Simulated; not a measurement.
Single-point calculation, with input and output: GaAs (part 2 of 2)

Continued. System: GaAs (slab, 14 atoms in the cell). Method: DFT PBEsol, scalar-relativistic, plane waves, PAW, no spin polarisation; cutoff 420 eV, 9×6×1 k-mesh, Gaussian smearing of 0.05 eV. The structure derives from an entry of the Crystallography Open Database.

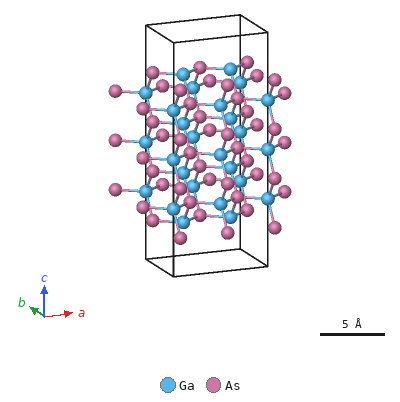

*The structure (ball-and-stick view of the 2 × 1 repeat of the cell, with the vacuum cut short, seen slightly off an axis; bonded neighbours outside the cell are drawn too).*

## Output, continued
```
  k-point 1: bands = ["-33.4539", "-33.4539", "-33.4437", "-33.4435", "-33.4432", "-33.4422", "-33.4419", "-33.4419", "-33.4312", "-33.4308", "-33.4280", "-33.4280", "-33.4239", "-33.4237", "-33.4237", "-33.2985", "-33.2985", "-33.2983", "-33.2980", "-33.2864", "-33.2862", "-33.2832", "-33.2827", "-33.2802", "-33.2801", "-32.8486", "-32.8486", "-32.8455", "-32.8455", "-32.7550", "-32.7550", "-32.7400", "-32.7399", "-32.7159", "-32.7158", "-13.1317", "-13.1307", "-13.1189", "-13.1185", "-13.1031", "-13.0724", "-13.0693", "-13.0569", "-13.0569", "-13.0397", "-13.0113", "-13.0090", "-12.9916", "-12.9908", "-12.9746", "-12.9703", "-12.9615", "-12.9586", "-12.9560", "-12.9528", "-12.9517", "-12.9295", "-12.8967", "-12.8961", "-12.8956", "-12.8734", "-12.8664", "-12.8488", "-12.8478", "-12.8354", "-12.8354", "-12.7973", "-12.7971", "-12.7926", "-12.7923", "-10.6660", "-10.2448", "-9.6631", "-8.9929", "-8.7098", "-8.4398", "-8.4222", "-4.5913", "-4.5388", "-4.2982", "-3.7482", "-2.6745", "-1.5393", "-1.4856", "-1.2478", "-0.7963", "-0.6211", "-0.5228", "-0.2527", "0.1586", "0.2469", "0.4472", "0.8245", "1.2478", "1.3296", "1.4998", "1.5274", "1.8271", "2.5972", "2.6889", "3.4951", "3.7110", "3.8927", "3.9836", "4.1732", "4.3321", "4.6767", "4.8295", "5.8128", "5.9594", "6.0586", "6.2693", "6.2973", "6.4280", "6.6032", "6.6596", "6.7278", "6.9976"]
  k-point 2: bands = ["-33.4539", "-33.4539", "-33.4437", "-33.4435", "-33.4432", "-33.4422", "-33.4419", "-33.4419", "-33.4312", "-33.4308", "-33.4280", "-33.4280", "-33.4239", "-33.4237", "-33.4237", "-33.2985", "-33.2985", "-33.2983", "-33.2980", "-33.2864", "-33.2862", "-33.2832", "-33.2827", "-33.2802", "-33.2801", "-32.8486", "-32.8486", "-32.8455", "-32.8455", "-32.7550", "-32.7550", "-32.7400", "-32.7399", "-32.7159", "-32.7158", "-13.1317", "-13.1305", "-13.1186", "-13.1184", "-13.0990", "-13.0716", "-13.0698", "-13.0570", "-13.0570", "-13.0391", "-13.0100", "-13.0093", "-12.9908", "-12.9890", "-12.9755", "-12.9710", "-12.9626", "-12.9597", "-12.9588", "-12.9562", "-12.9528", "-12.9326", "-12.9007", "-12.9001", "-12.8960", "-12.8751", "-12.8684", "-12.8480", "-12.8473", "-12.8360", "-12.8359", "-12.7970", "-12.7968", "-12.7921", "-12.7918", "-10.3588", "-9.9732", "-9.4852", "-9.2633", "-9.1078", "-8.7163", "-8.6716", "-4.4581", "-4.4378", "-3.7879", "-3.7146", "-3.2293", "-2.1953", "-1.2649", "-0.7492", "-0.6298", "-0.2975", "-0.0761", "0.0247", "0.3562", "0.4231", "0.7719", "0.7990", "0.8390", "1.1103", "1.1256", "1.5039", "1.5082", "2.4144", "2.4905", "3.4000", "3.6207", "3.8222", "4.1239", "4.3003", "4.4226", "4.5681", "4.9362", "5.5506", "5.9781", "6.3441", "6.3740", "6.6396", "6.6508", "6.7660", "6.7905", "7.0141", "7.1027"]
  k-point 19: bands = ["-33.4533", "-33.4533", "-33.4435", "-33.4434", "-33.4427", "-33.4422", "-33.4422", "-33.4422", "-33.4315", "-33.4312", "-33.4284", "-33.4284", "-33.4231", "-33.4229", "-33.4229", "-33.2989", "-33.2989", "-33.2974", "-33.2971", "-33.2859", "-33.2857", "-33.2831", "-33.2826", "-33.2806", "-33.2804", "-32.8476", "-32.8476", "-32.8459", "-32.8459", "-32.7549", "-32.7549", "-32.7403", "-32.7403", "-32.7154", "-32.7154", "-13.1293", "-13.1276", "-13.1023", "-13.1023", "-13.0939", "-13.0923", "-13.0921", "-13.0898", "-13.0869", "-13.0485", "-13.0393", "-12.9999", "-12.9799", "-12.9795", "-12.9721", "-12.9704", "-12.9663", "-12.9618", "-12.9584", "-12.9567", "-12.9302", "-12.9174", "-12.9107", "-12.8822", "-12.8819", "-12.8685", "-12.8673", "-12.8578", "-12.8496", "-12.8490", "-12.8392", "-12.8075", "-12.8069", "-12.7808", "-12.7808", "-9.1500", "-9.0020", "-8.8773", "-8.6508", "-8.5812", "-7.9705", "-7.9151", "-4.7250", "-4.7036", "-4.7001", "-4.5866", "-4.5309", "-4.3095", "-4.2857", "-1.7527", "-1.7332", "-1.5056", "-1.3353", "-0.7582", "-0.7101", "-0.5574", "-0.5040", "0.0654", "0.2549", "0.2948", "0.5371", "1.1761", "1.6577", "1.9743", "2.4815", "3.8262", "4.2359", "4.7955", "5.2895", "5.6087", "5.8564", "6.1046", "6.2598", "6.3500", "6.3597", "6.5459", "6.7078", "6.7634", "6.8894", "6.9037", "7.0923", "7.2913", "7.8300"]
```

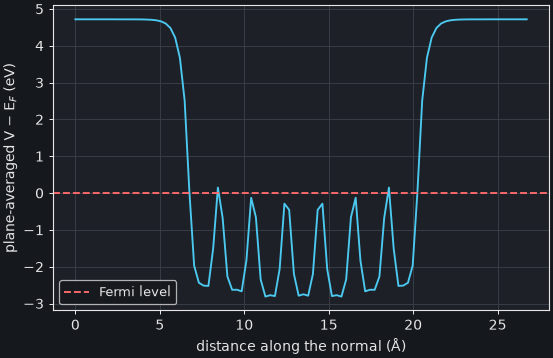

*Plane average of the electrostatic potential energy of an electron across the cell, from the Fermi level.*

The vacuum level lies 4.72 eV above the Fermi level.

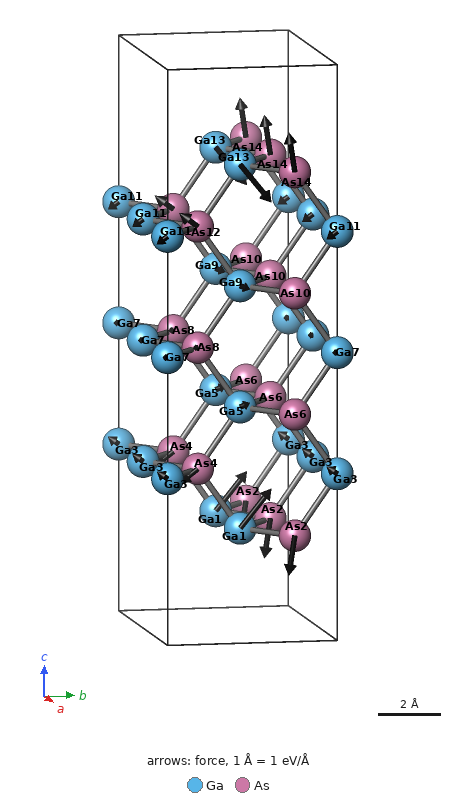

*Forces on the atoms as black arrows (ball-and-stick view of the 2 × 1 repeat of the cell, with the vacuum cut short, seen slightly off an axis; atoms are numbered from 1 in the order of the input); the smallest are left out.*

The largest act on Ga1, Ga13 (1.66 eV/Å); As2, As14 (1.34 eV/Å); As4, As12 (0.78 eV/Å). The geometry is not a stationary point of this energy.

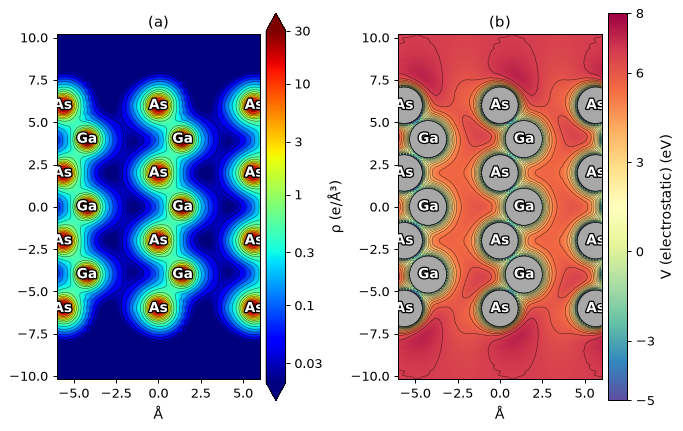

*(a) valence charge density (pseudo); (b) electrostatic potential (local pseudopotential plus Hartree) felt by an electron on the (100) plane of the calculation cell, a cut from vacuum to vacuum. Grey discs, where drawn, cover atomic cores.*

The plane passes through As and Ga nuclei. Ga–As (2.45 Å): the density is about 0.46 e/Å³ at the midpoint. The density dies away to nearly zero in the vacuum. The plotted fields are those of the smooth pseudo-waves, so they aren't physical inside the PAW spheres.

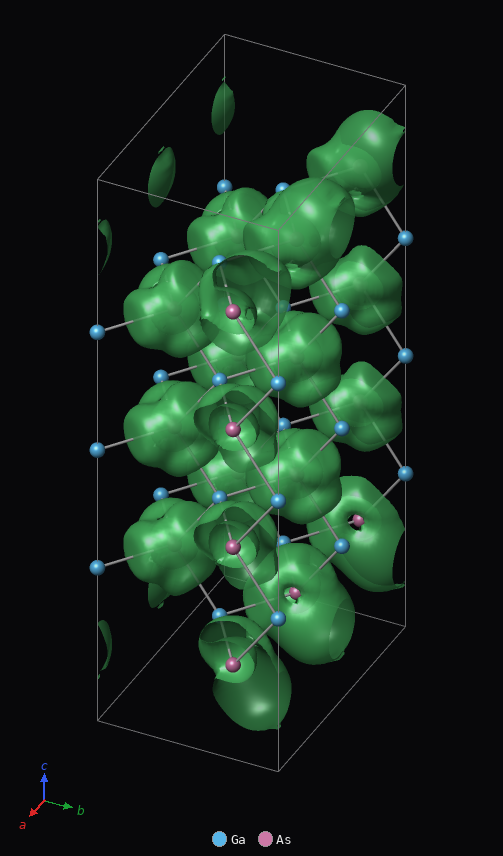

*Isosurface of the ELF at 0.6 (green), seen at an oblique angle. Only the valence region is drawn (cores and ρ < 0.01 e/Å³ removed). Sticks mark near contacts.*

Counts are for one cell; the picture repeats the cell along the surface.  Values along some short contacts: Ga–As (2.45 Å): the ELF is about 0.65 at the midpoint.

This output came from the following input.

## Input file
```yaml
crystal:
  lattice:
    - [4.0010046224, 0.0, 0.0]
    - [0.0, 5.6582750001, 0.0]
    - [0.0, 0.0, 27.0030138671]
  atoms:
    - { symbol: Ga, position: [0.5, 0.5, 0.2777467744] }
    - { symbol: As, position: [0.0, 0.75, 0.2777467744] }
    - { symbol: Ga, position: [0.0, 0.0, 0.3518311829] }
    - { symbol: As, position: [0.5, 0.25, 0.3518311829] }
    - { symbol: Ga, position: [0.5, 0.5, 0.4259155915] }
    - { symbol: As, position: [0.0, 0.75, 0.4259155915] }
    - { symbol: Ga, position: [0.0, 0.0, 0.5] }
    - { symbol: As, position: [0.5, 0.25, 0.5] }
    - { symbol: Ga, position: [0.5, 0.5, 0.5740844085] }
    - { symbol: As, position: [0.0, 0.75, 0.5740844085] }
    - { symbol: Ga, position: [0.0, 0.0, 0.6481688171] }
    - { symbol: As, position: [0.5, 0.25, 0.6481688171] }
    - { symbol: Ga, position: [0.5, 0.5, 0.7222532256] }
    - { symbol: As, position: [0.0, 0.75, 0.7222532256] }
basis:
  ecutwfc: 420
kpoints:
  mp_grid: { grid: [9, 6, 1] }
hamiltonian:
  xc: pbesol
scf:
  occupations: { method: gaussian, width: 0.05 }
output:
  forces: true
  stress: true
  eigenvalues: true
  write_density: true
  write_potential: true
  elf: true
  volumetric_format: npy
efield:
  axis: 3
  dipole_correction: true
```

Launch command:
```bash
dft run input.yaml --threads 1 --pin off --max-ram 2560MiB --backend cpu --events-out ev --progress --plain --runs-dir out
```

## Results in brief

| quantity | value |
| --- | --- |
| outcome | converged |
| electrons treated | 196 |
| free energy | −59894.6016 eV |
| vacuum level above the Fermi level, top face | 4.72 eV |
| vacuum level above the Fermi level, bottom face | 4.72 eV |
| Fermi energy | 1.904 eV |
| gap on the k-point mesh | 0.15 eV |
| work function (upper face) | 4.72 eV |
| largest force (length of the vector) | 1.659 eV/Å |
| hardware | 1 thread of Arm Neoverse V1, 24 GiB of memory available, shared host |
| wall time | 4.7 min |
| peak memory | 1.3 GiB |

## Remarks

The program warns: the exchange-correlation potential is rough where the density is thin.
